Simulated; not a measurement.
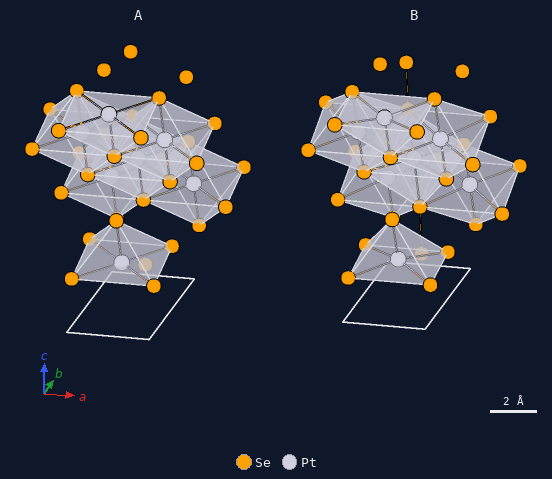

Two geometries of a slab of composition Pt$_{5}$Se$_{12}$ (cut from the P-3m1 phase), drawn at one scale. One is the start of a relaxation, the other its converged end. Style: polyhedral. Shown: the cell of the calculation, outlined in the plane, without the vacuum (origin shifted), from a free direction.

These are results of DFT PBEsol, scalar-relativistic, plane waves, PAW, not measurements. Settings: plane-wave cutoff 420 eV; k-point mesh 9 × 5 × 1; occupations gaussian; smearing width 0.1 eV; no spin polarisation; dipole correction; atoms relaxed in a fixed cell; force threshold 0.02 eV/Å; at most 60 steps.

> Which one is relaxed?

Structure B is the relaxed one. Case: (0 1 2) slab, atoms relaxed. The slab is the (0 1 2) face of PtSe2. The largest moves, 0.49 Å, are those of Se atoms. By element the largest moves are Se 0.49 Å, Pt 0.16 Å. The cell stays as it was. Among the contacts that change: Se–Se 3.183 → 2.341 Å, Se–Se 3.183 → 3.551 Å, Pt–Se 2.514 → 2.882 Å, Pt–Se 2.514 → 2.423 Å. New bonds form, among them: Se–Se (3.18 → 2.34 Å). Among the angles between lasting bonds that change: Se–Pt–Se 180.0° → 167.7°, Se–Pt–Se 96.8° → 106.7°, Pt–Se–Pt 96.8° → 89.0°. The energy falls by 1.913 eV per cell of the calculation in 7 geometry steps. Largest force component: 0.93 eV/Å at the start, 0.012 eV/Å at the end. Cost: 13 min on 4 threads of Arm Neoverse V1, on a shared host, peak memory 3.5 GiB.
